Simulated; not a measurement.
```cif
data_structure
_symmetry_space_group_name_H-M 'P 1'
_symmetry_Int_Tables_number 1
_cell_length_a 2.9380
_cell_length_b 2.9380
_cell_length_c 2.6797
_cell_angle_alpha 90.000
_cell_angle_beta 90.000
_cell_angle_gamma 120.000
_cell_volume 20.03
loop_
_atom_site_label
_atom_site_type_symbol
_atom_site_fract_x
_atom_site_fract_y
_atom_site_fract_z
_atom_site_occupancy
Mg1 Mg 0.00000 0.00000 0.00000 1
O1 O 0.33333 0.66667 0.50000 1
```

Space group P-6m2; a cell that goes back to a database of computed crystals (as listed there, or changed since), not necessarily the ambient phase; computed pressure about −6 GPa in this cell.

Computed with Kohn-Sham DFT of a periodic cell, HSE06, built-in PAW.

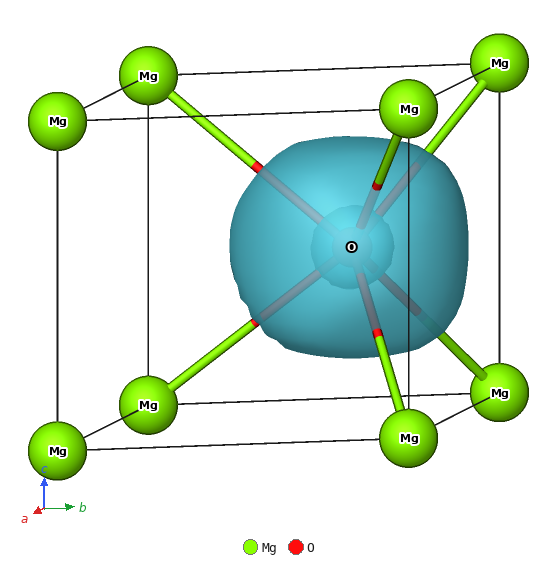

MgO. Isosurface of the electron localisation function at 0.65 (cyan), seen slightly off an axis. Only the valence region is drawn (cores and ρ < 0.01 e/Å³ removed). Sticks mark near contacts.

Core electrons are frozen (PAW), and the valence fields are smoothed inside the atomic spheres.

Question: Describe the localisation domains.

Answer: At this value the surface marks out one region wrapped around O (its valence shell), counted in one cell of 2 atoms. Any copies at cell faces, edges or corners count once. Along the contacts the grid gives the following. Mg–O (2.16 Å): the ELF peaks at about 0.85 in the valence shell of O, 0.6 Å from its nucleus, and is about 0.35 at the midpoint; a closed-shell, largely ionic contact.

The HSE06 band structure behind this (2 atoms in its input) took 54 s of wall time on one NVIDIA H100 GPU, with 2 threads of AMD EPYC 7R13 (Zen 3). The host was shared, and the program was a development build.
